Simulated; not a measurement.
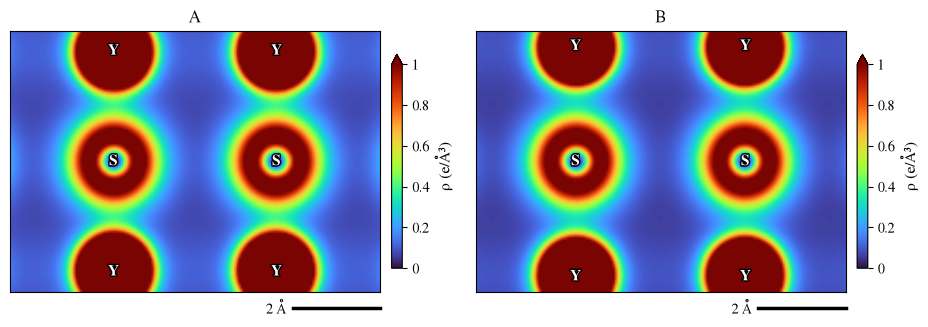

YS. The valence electron density of two cells that differ in size, on the (11̄0) plane of each (indices in the axes of the calculation cell), at one length scale and on one colour scale; one has 17.5 and the other 19.8 Å³ an atom.

Space group I4/mmm; computed without spin polarisation.

All numbers below come from DFT PBEsol, scalar-relativistic, plane waves, PAW.

The density is the valence pseudo-density of a PAW calculation; it isn't the true density close to the nuclei.

The larger cell:

```xyz
2
Lattice="0.0000 2.7437 2.6339 2.7437 0.0000 2.6339 2.7437 2.7437 0.0000" Properties=species:S:1:pos:R:3 pbc="T T T"
Y     2.7437    2.7437    2.6339
S     0.0000    0.0000    0.0000
```

The smaller cell: a = 3.648 Å, b = 3.648 Å, c = 3.725 Å, α = 59.30°, β = 59.30°, γ = 61.40°.

> Which is the denser cell? Describe the effect of the change.

Panel A is the smaller cell, by 12 % in volume. From the larger cell to the smaller, the shortest Y–S contact goes from 2.63 to 2.52 Å, and the density at its midpoint from 0.33 to 0.4 e/Å³; the pressure goes from 3.3 to 22 GPa.

Time and hardware: of two timed runs behind this (PBEsol single point; inputs of 2 atoms), the shorter took 12 s of wall time and the longer 13 s, on one thread of Arm Neoverse V1. The hosts were shared with other jobs. The program was a development build.
